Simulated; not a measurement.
# Ni: what the fields show

```
CELL_PARAMETERS angstrom
-1.40015 1.40015 1.40015
-2.80030 -2.80030 0.00000
1.40015 -1.40015 1.40015
ATOMIC_POSITIONS crystal
Ni 0.77095 0.75000 0.58763
Ni 0.22905 0.25000 0.41237
```

Space group P2₁/m; a point of a scan over the structure, not its minimum; a cell that goes back to a database of computed crystals (as listed there, or changed since), not necessarily the ambient phase; not relaxed (largest force 0.7 eV/Å); computed pressure about 6 GPa in this cell; the SCF solution may not be the lowest one; PAW files of the earlier set (soft_1); spin-polarised.

Theory: DFT PBE, scalar-relativistic, plane waves, PAW.

The density is the valence pseudo-density of a PAW calculation; it isn't the true density close to the nuclei.

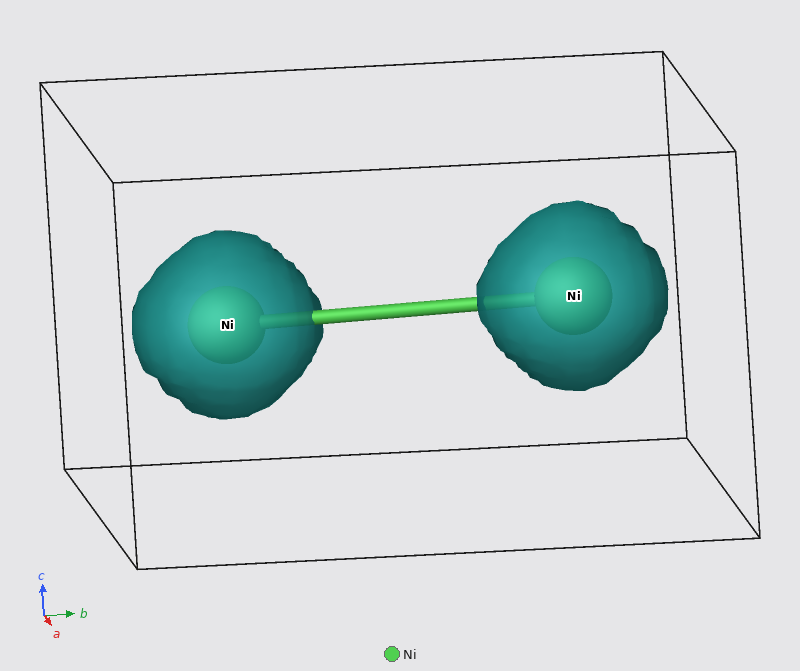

Figure 1. Isosurfaces of the magnetisation density (up minus down) at +0.2 (teal) and −0.2 e/Å³ (pink), seen slightly off an axis. Sticks mark near contacts.

Where is the spin, and how is it ordered?

The largest spin moments sit on Ni: +0.7 μB (×2) in one cell of 2 atoms: parallel moments (a ferromagnetic arrangement) in this solution. The cell of the calculation (2 atoms) carries 1.2 μB of net spin moment. Only one sign reaches the isovalue.

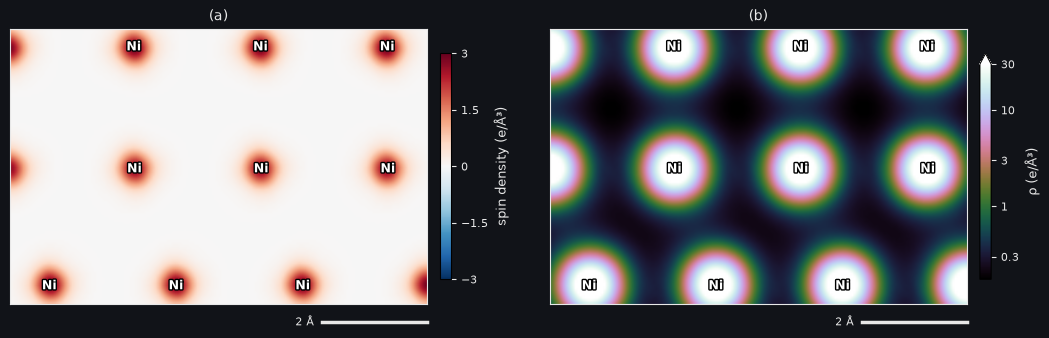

Figure 2. (a) spin density (up minus down); (b) valence pseudo-density on the (11̄0) plane of the conventional cell.

Read the bonding off the picture.

- The section cuts through Ni sites.
- Ni–Ni (2.34 Å): the density is about 0.41 e/Å³ at the midpoint.
- Ni–Ni (2.38 Å): the density is about 0.39 e/Å³ at the midpoint.
- Ni–Ni (2.43 Å): the density is about 0.34 e/Å³ at the midpoint.
- Between the atoms the lowest density in this plane is 0.17 e/Å³.

The PBE single point behind this (2 atoms in its input) took 1.7 min of wall time on 2 threads of Arm Neoverse V1, with a peak memory of 1.5 GiB. Command: `dft run input.yaml --threads 2 --pin off --max-ram 4096MiB --backend cpu --events-out ev --progress --plain --runs-dir out`. The host was shared with other jobs. The program was a development build.
